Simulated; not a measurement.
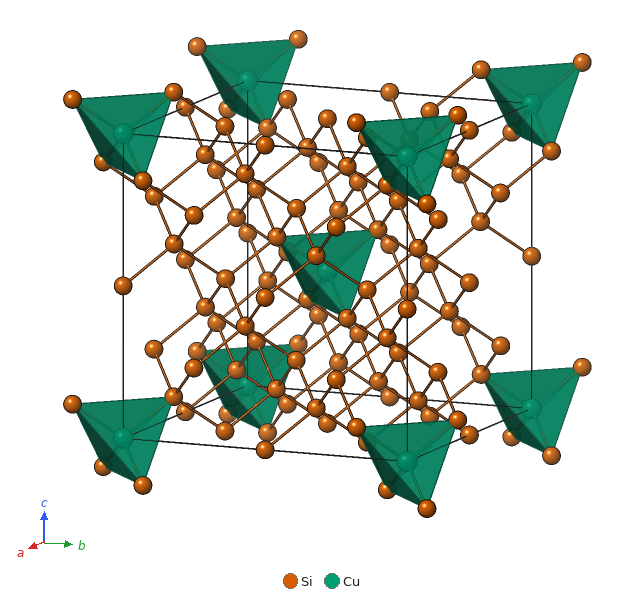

Drawn in the polyhedral manner and seen slightly off an axis. The frame is the drawn cell (a repeat of the simulation cell); atoms at its boundary are shown with their periodic copies. Some neighbours outside the box are added.

The solid is CuSi31. Within 0.01 Å the space group is I-43m (No. 217), body-centred cubic. It has 64 atoms to the cell (2 Cu, 62 Si). The polyhedra are CuSi4 tetrahedra; they share no atoms with one another. Each Cu atom is coordinated by four Si in a tetrahedral arrangement. The bonds build a three-dimensional framework.

The initial geometry was a structure listed in the Materials Project, repeated into a supercell with a point defect put in. The atoms were relaxed in a fixed cell with the program, DFT PBEsol, scalar-relativistic, plane waves, PAW.

Cost: the PBEsol relaxation behind this (32 atoms in its input) needed 4.4 min of wall time on 4 threads of Intel Xeon Platinum 8259CL (Skylake/Cascade Lake), with a peak memory of 2.6 GiB. The host was shared with other jobs. The program was a development build.
